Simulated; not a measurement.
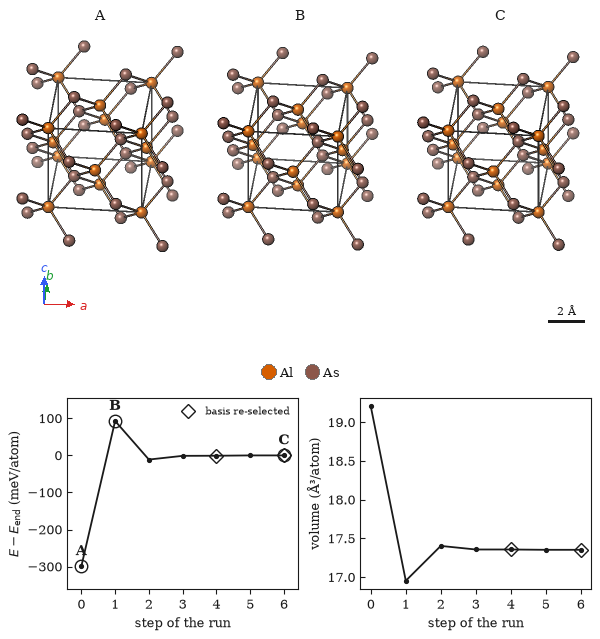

Frames of a relaxation of a crystal of AlAs (set up in F-43m), marked on the history of the run. The picture is a ball-and-stick view of the conventional cell (4 times the calculation's cell), seen from a free direction. Lengths and directions refer to the drawn axes.

Case: relaxed at 35 GPa.

Level of theory: DFT PBEsol, scalar-relativistic, plane waves, PAW.

Input
```yaml
crystal:
  lattice:
    - [0.0, 2.6779512707, 2.6779512707]
    - [2.6779512707, 0.0, 2.6779512707]
    - [2.6779512707, 2.6779512707, 0.0]
  atoms:
    - { symbol: Al, position: [0.0, 0.0, 0.0] }
    - { symbol: As, position: [0.75, 0.75, 0.75] }
basis:
  ecutwfc: 420
kpoints:
  mp_grid: { grid: [10, 10, 10] }
hamiltonian:
  xc: pbesol
scf:
  occupations: { method: fixed }
output:
  forces: true
  stress: true
  eigenvalues: true
relax:
  adjacent_minimum: "off"
  f_tol: 0.001
  max_steps: 60
  cell: { stress_tol: 0.02, p_target: 35.0 }
```

Command:
```bash
dft run input.yaml --threads 1 --pin off --max-ram 3072MiB --backend cpu --events-out ev --progress --plain --runs-dir out
```

Q: What happens along the run?

A: After 4 accepted moves (6 points after the start) the energy has risen by 299 meV per atom. With the target pressure of 35 GPa, the enthalpy E + pV changes by −105 meV per atom. All forces vanish by symmetry, so only the cell relaxes. Pressure: 17.99 GPa at the start and 35.00 GPa at the end. At 2 points the geometry stayed and the basis and grid were re-selected for the new cell (energy shift of 0.3 meV per atom at most each time). The atoms keep their places relative to the cell (all moves are under 0.005 Å). The drawn cell changes as follows: a = b = c 5.356 → 5.178 Å (−3.3 %); the volume changes by −9.6 %. Some distances before and after: Al1–As2 2.319 → 2.242 Å. The space group stays F-43m (No. 216). The run took 14 s on 1 thread of AMD EPYC 7R43 64-Core Processor (Zen 3) (shared host), peak memory 0.37 GiB. From step 0 to 1: volume −11.7 %, energy +392 meV per atom. From step 1 to 6: volume +2.4 %, energy −92.9 meV per atom.

| step | E − E(0), meV/atom | pressure, GPa | volume, Å³/atom | note |
| --- | --- | --- | --- | --- |
| 0 | 0.00 | 17.99 | 19.205 |  |
| 1 | 391.82 | 39.82 | 16.954 |  |
| 2 | 287.77 | 34.46 | 17.404 |  |
| 3 | 297.79 | 34.99 | 17.357 |  |
| 4 | 298.07 | 34.95 | 17.357 | same geometry, new basis |
| 5 | 298.95 | 35.00 | 17.353 |  |
| 6 | 298.95 | 35.00 | 17.353 | same geometry, new basis |
